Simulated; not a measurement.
# Al$_{2}$Cu: 7 runs along one coordinate

System: Al$_{2}$Cu (3 atoms in the cell).
Method: DFT PBE, scalar-relativistic, plane waves, PAW, PAW set soft_1, no spin polarisation.

The 7 runs differ only in the geometry, by a strain of the cell at fixed fractional positions. Against run 4, the strain is εxx = η and εyy = η. The structure derives from a Materials Project entry.

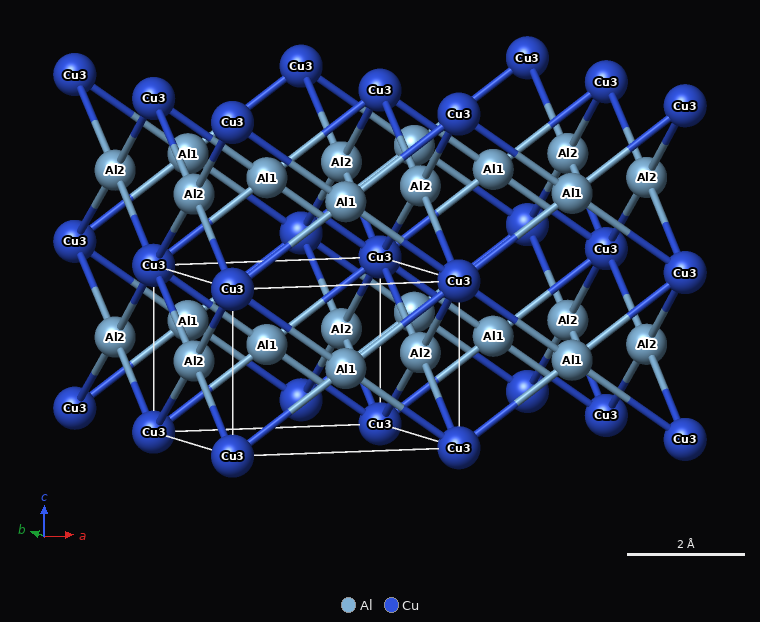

Figure 1. The structure of run 4 (ball-and-stick view of the cell of the calculation, repeated 2 × 2 × 2, seen slightly off an axis; atoms are numbered from 1 in the order of the input).

## Input of run 4
```yaml
crystal:
  lattice:
    - [4.1211626268, 0.0, 0.0]
    - [0.0, 4.1211626268, 0.0]
    - [0.0, 0.0, 2.8847334069]
  atoms:
    - { symbol: Al, position: [0.5, 0.0019538196, 0.5] }
    - { symbol: Al, position: [0.0, 0.491385926, 0.5] }
    - { symbol: Cu, position: [0.0, 0.0028279343, 0.0] }
basis:
  ecutwfc: 520.0
kpoints:
  mp_grid: { grid: [10, 10, 14] }
hamiltonian:
  xc: pbe
  pseudopotentials: { kind: paw, paw: { folder: soft_1 } }
scf:
  occupations: { method: gaussian, width: 0.15 }
output:
  forces: true
  stress: true
  eigenvalues: true
```

Command:
```bash
dft run input.yaml --threads 2 --pin off --max-ram 4096MiB --backend cpu --events-out ev --progress --plain --runs-dir out
```

Run 5 differs from it as follows:
```diff
-    - [4.1211626268, 0.0, 0.0]
-    - [0.0, 4.1211626268, 0.0]
+    - [4.1759740897, 0.0, 0.0]
+    - [0.0, 4.1759740897, 0.0]
```

## Results, with one run withheld

| run | strain parameter η (%) | free energy per atom, from the lowest run given (meV) | pressure (GPa) |
| --- | --- | --- | --- |
| 1 | −4.0000 | 40.10 | 9.11 |
| 2 | −2.6700 | 17.27 | 5.68 |
| 3 | −1.3300 | 4.23 | 2.67 |
| 4 | 0.0000 | 0.00 | 0.11 |
| 5 | 1.3300 | ? | ? |
| 6 | 2.6700 | 12.40 | −3.93 |
| 7 | 4.0000 | 26.88 | −5.52 |

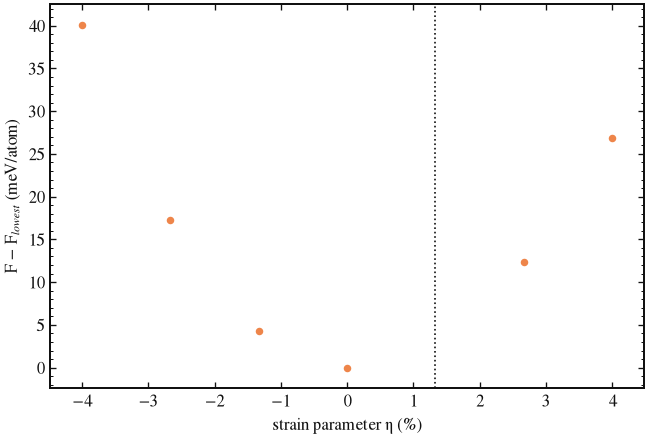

Figure 2. Free energy per atom of the runs given; the dotted line marks run 5.

Fit the runs given and predict run 5.

A cubic polynomial in the coordinate, fitted to the 6 runs given, misses them by at most 0.07 meV per atom. With x = η + 0.2217, it reads F = 0.10703 − 1.2522 x + 2.1518 x² − 0.083913 x³ (meV per atom). At run 5 it gives 3.03 meV per atom, and the run itself gives 3.12. The fit has its minimum at η = 0.0744 %.

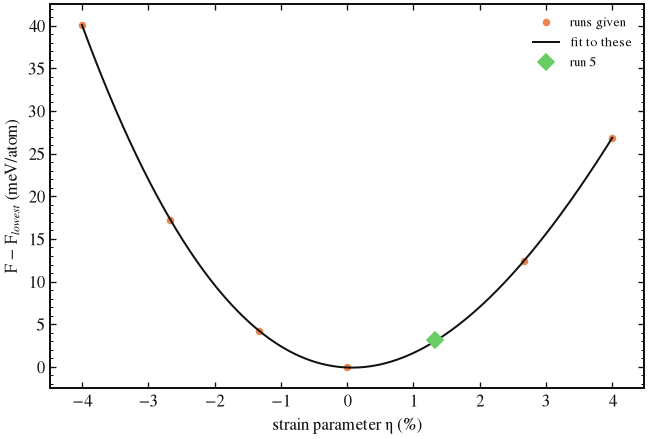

Figure 3. The fit and the withheld run.

## Output, shortened to warnings, some set-up lines, iterations and results (run 5)
```
Basis set: ecut = 520 eV, 1371 PW (Γ), exchange–correlation on 64×64×48 points (8 copies of the dense FFT grid, shifted against one another)
Symmetry: 4 space group operations
k-points: 288 of 1400 (time reversal used)
Initial density: superposition of atomic densities (chi_scale 0.1, normalization cell, long waves kept (reshape's long-wave potential 0.00 eV rms))
[...]
SCF iter   1: F=—  HF=-7703.344548 eV  |F-HF|=—  |Δ(HF+E_count)|=         —  Δρ=2.94e-1  dr2=3.09e1  ethr=3.10e-3  ⟨swp⟩=5.1  Hψ=23163  notcnv=0
SCF iter   2: F=—  HF=-7700.889309 eV  |F-HF|=—  |Δ(HF+E_count)|=    2.46e0  Δρ=1.01e-1  dr2=4.44e0  ethr=3.10e-3  ⟨swp⟩=2.1  Hψ=12070  notcnv=0  defer=39
SCF iter   3: F=—  HF=-7700.396100 eV  |F-HF|=—  |Δ(HF+E_count)|=   4.93e-1  Δρ=4.61e-2  dr2=1.04e0  ethr=3.10e-3  ⟨swp⟩=2.0  Hψ=8336  notcnv=0  defer=63
SCF iter   4: F=—  HF=-7700.279891 eV  |F-HF|=—  |Δ(HF+E_count)|=   1.16e-1  Δρ=1.20e-2  dr2=1.08e-1  ethr=3.10e-3  ⟨swp⟩=2.2  Hψ=6510  notcnv=0  defer=63
SCF iter   5: F=—  HF=-7700.267870 eV  |F-HF|=—  |Δ(HF+E_count)|=   1.20e-2  Δρ=1.21e-3  dr2=5.47e-4  ethr=4.33e-4  ⟨swp⟩=2.5  Hψ=9486  notcnv=0  defer=63
SCF iter   6: F=—  HF=-7700.268362 eV  |F-HF|=—  |Δ(HF+E_count)|=   4.92e-4  Δρ=3.80e-4  dr2=1.70e-4  ethr=2.19e-6  ⟨swp⟩=2.0  Hψ=8457  notcnv=0  defer=63
SCF iter   7: F=—  HF=-7700.268325 eV  |F-HF|=—  |Δ(HF+E_count)|=   3.71e-5  Δρ=1.01e-4  dr2=1.17e-5  ethr=6.80e-7  ⟨swp⟩=2.1  Hψ=7150  notcnv=0  defer=63
SCF iter   8: F=—  HF=-7700.268315 eV  |F-HF|=—  |Δ(HF+E_count)|=   9.96e-6  Δρ=4.46e-5  dr2=1.22e-6  ethr=4.68e-8  ⟨swp⟩=2.1  Hψ=7195  notcnv=0  defer=63
SCF iter   9: F=-7700.268316 eV  HF=-7700.268316 eV  |F-HF|=1.15e-8  |Δ(HF+E_count)|=   1.83e-7  Δρ=8.53e-6  dr2=6.53e-8  ethr=4.00e-10  ⟨swp⟩=4.2  Hψ=21223  notcnv=0
SCF 1 converged in 9 iterations: F = -7700.268316 eV  dr2 = 6.53e-8
SCF converged after 9 iterations
Free energy (F): -7700.268316 eV
Harris-Foulkes:  -7700.268316 eV  (|F-HF|=1.15e-8)
Internal energy: -7700.257278 eV  (E = F + TS)
E sigma→0 (E₀):  -7700.262797 eV
Entropy (-TS):   -0.011037 eV (-3.679 meV/atom)
Fermi energy:    8.840904 eV
--- Per-component energies (eV) ---
  E_band       = -507.302550
  E_kinetic    = 305.993321
  E_local      = -6697.972685  (includes V_loc(G=0)·N_el)
  E_nonlocal   = 904.530364
  E_hartree    = 2935.086887
  E_xc         = -144.121747
  E_vxc        = -147.140517  (∫ρ·V_xc dr)
  E_paw        = -2750.596064  (= ΣΔE_a)
  E_vpaw       = -742.885728  (= ΣTr[D̂ρ^β])
  E_aug_tail   = 0.000361  (compensation charges beyond the density's cutoff)
  E_ewald      = -2253.177714
  E_smearing   = -0.011037  (= −TS)
  E_closure    = -0.000000  (closes the sum)
  Σ components = -7700.268316   (vs F -7700.268316, Δ=0.00e0)
--- Forces (eV/Å), atoms counted from 1 ---
  atom   1  Al     0.00000000    -0.07941976     0.00000000
  atom   2  Al     0.00000000     0.36680649     0.00000000
  atom   3  Cu     0.00000000    -0.28738452     0.00000000
  max |Σ_I F_I| component: 2.21e-6 eV/Å
--- Stress (GPa, compression-positive) ---
       -2.366533       0.000000       0.000000
        0.000000      -2.258692       0.000000
        0.000000       0.000000      -1.580619
  P = ⅓ Tr σ = -2.0686 GPa (-20.686 kbar)
```

Timing: 7 timed runs behind this (PBE single point; inputs of 3 atoms) took 28 to 42 s of wall time each (median 31 s), on 2 threads of Arm Neoverse N1. The hosts were shared, so the times are rough. The program was a development build.
